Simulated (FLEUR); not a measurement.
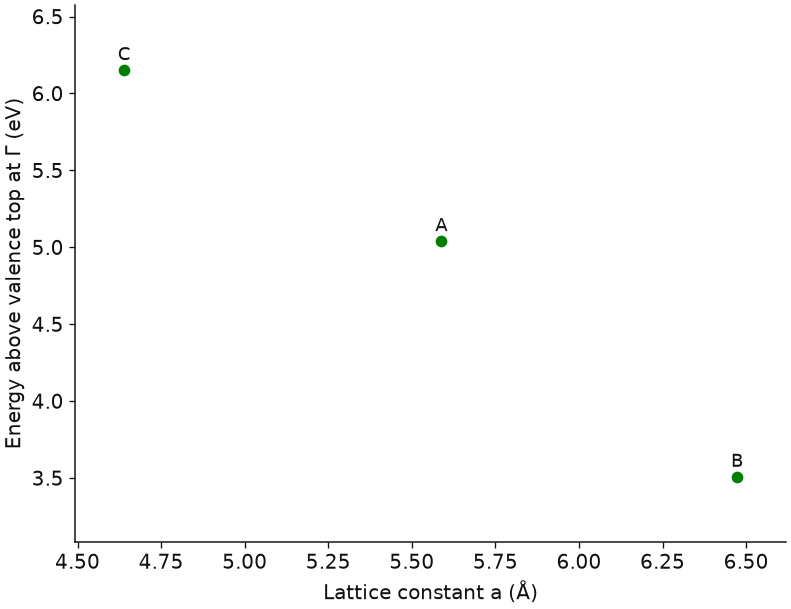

Lowest conduction level at Γ, counted from the valence-band top at Γ, for three rocksalt crystals against the lattice constant, each in its database cell. All by FLEUR with PBEsol, without spin-orbit coupling, no moments; potentials: all-electron.

### Which letter is which compound? They are NaF, NaCl and NaI.

A is NaCl; B is NaI; C is NaF.

### How does the value at Γ change from F to I?

NaF 6.15, NaCl 5.04 and NaI 3.51 eV: it falls at each step to the heavier element.

```
compound  a (Å)    k mesh  Γ (eV)
     NaF  4.640  10×10×10    6.15
    NaCl  5.588     8×8×8    5.04
     NaI  6.473     7×7×7    3.51
```

LDA, GGA and most meta-GGA functionals understate gaps. NaCl: the cell is a database's computed one. NaI: spin-orbit coupling is left out, which matters for I. The cells aren't all at rest for this functional, so they lie at different pressures.

Time and hardware: 3 timed runs behind this (PBEsol single point; inputs of 2 atoms) needed 26 to 51 s of wall time each, on one thread of various Arm Neoverse and Intel Xeon processors. Launch command: `inpgen -f crystal.txt -profile fastHighL; fleur_MPI`. The hosts were shared with other jobs.
